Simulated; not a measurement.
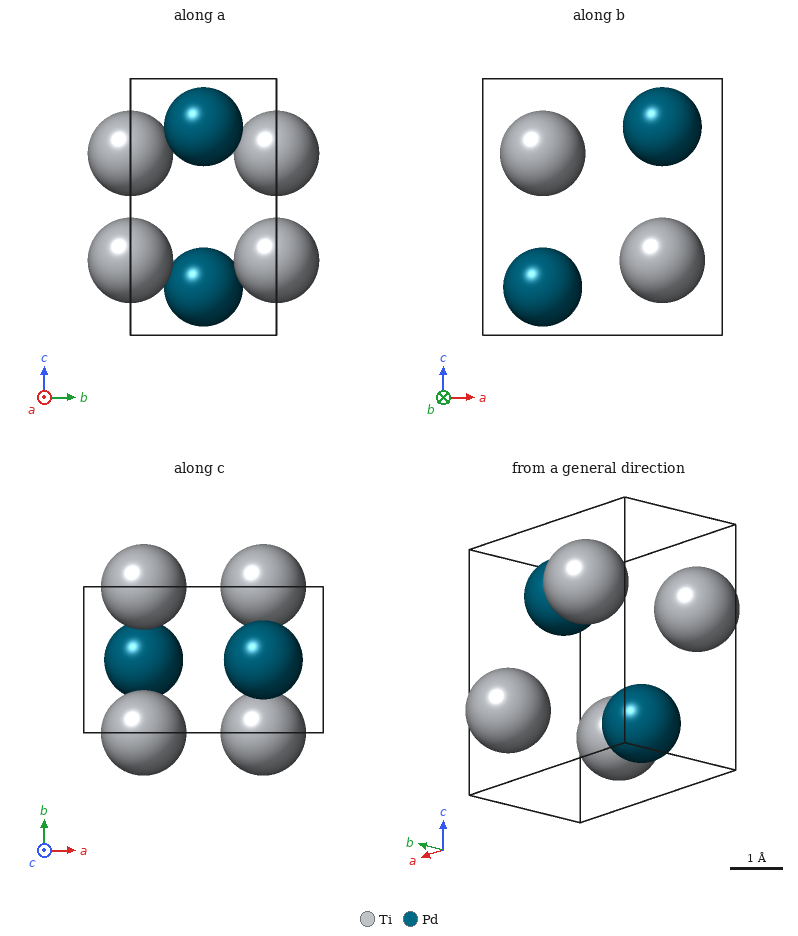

This spheres-only model is shown along the a axis, along the b axis, along the c axis and from a general direction. The parallelepiped is the conventional unit cell.

The cell is given by a = 4.640 Å, b = 2.833 Å, c = 4.978 Å, α = 90.00°, β = 90.00°, γ = 90.00°.

### Work out the formula from the picture.

TiPd. The cell holds 2 Ti, 2 Pd, counting shared atoms by their share.

### Which space group does it belong to?

Pmma (No. 51), with Ti on 2e and Pd on 2f.

The structure was taken from a structure listed in the Materials Project. It was relaxed at fixed volume with DFT r2SCAN, scalar-relativistic, plane waves, PAW.

At this level of theory the cell isn't at rest (stretched, at -8 GPa), so its distances can differ from those at equilibrium, the more so the softer the solid.

Timing: the r2SCAN fixed-volume relaxation behind this (4 atoms in its input) needed 94 s of wall time on one thread of AMD EPYC 9R45 (Zen 5). The host was shared, and the program was a development build.
